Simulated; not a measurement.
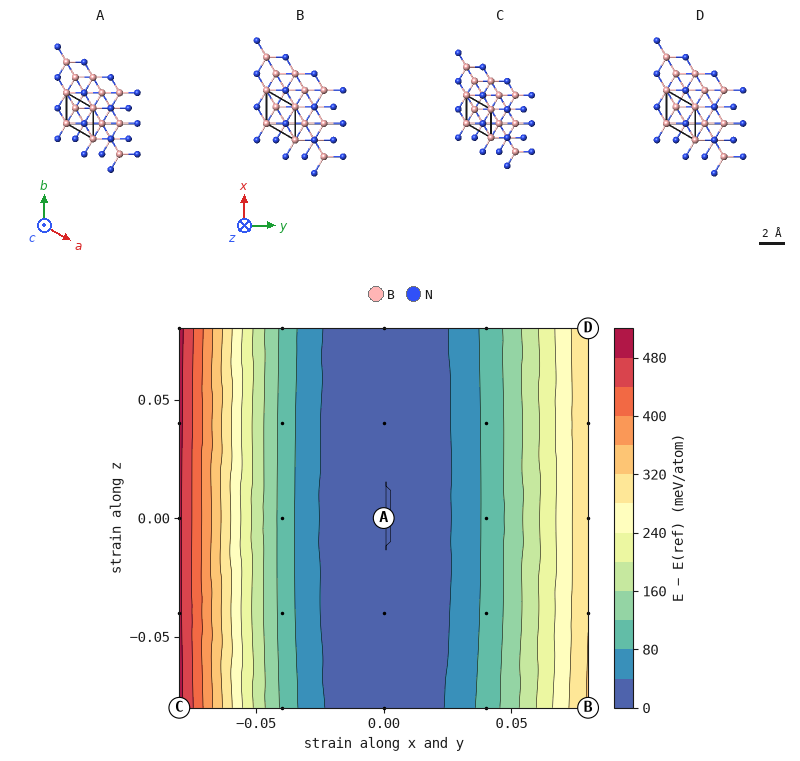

Crystalline BN (R3m): the cell is strained equally along x and y and separately along z, with the atoms kept at their fractional coordinates. x, y and z are the Cartesian axes of the input. The map is interpolated between the computed points (dots). The lettered frames are marked on it. Style: ball-and-stick. Shown: the conventional cell (3 times the calculation's cell), repeated 2 × 2 × 1 with one cell outlined, along the c axis. Lengths and directions refer to the drawn axes.

Computed with DFT PBE+D3(BJ), scalar-relativistic, plane waves, PAW. Settings: plane-wave cutoff 420 eV; k-point mesh 12 × 12 × 12; occupations gaussian; smearing width 0.05 eV; no spin polarisation. Energies (free energies at the smearing named) are counted from the relaxed crystal.

Q: What does the map show?

A: In pairs of (strain along x and y; strain along z): the lowest computed point lies at (0.000, 0.000) (0 meV/atom), the highest at (−0.080, 0.080) (495 meV/atom).  Over the ranges scanned the energy rises more along the first axis, the in-plane strain. The pressure runs from −41.6 GPa at (0.080, −0.080) to 95.1 GPa at (−0.080, −0.080). The frames lie at A (0.000, 0.000): 0 meV/atom, B (0.080, −0.080): 325 meV/atom, C (−0.080, −0.080): 493 meV/atom, D (0.080, 0.080): 319 meV/atom.

Time and hardware: 25 of the runs behind this (PBE+D3(BJ) single point; inputs of 2 atoms) took 2.8 to 5.3 s of wall time each (median 3.5 s), on one thread (processor not recorded). The program was a development build.
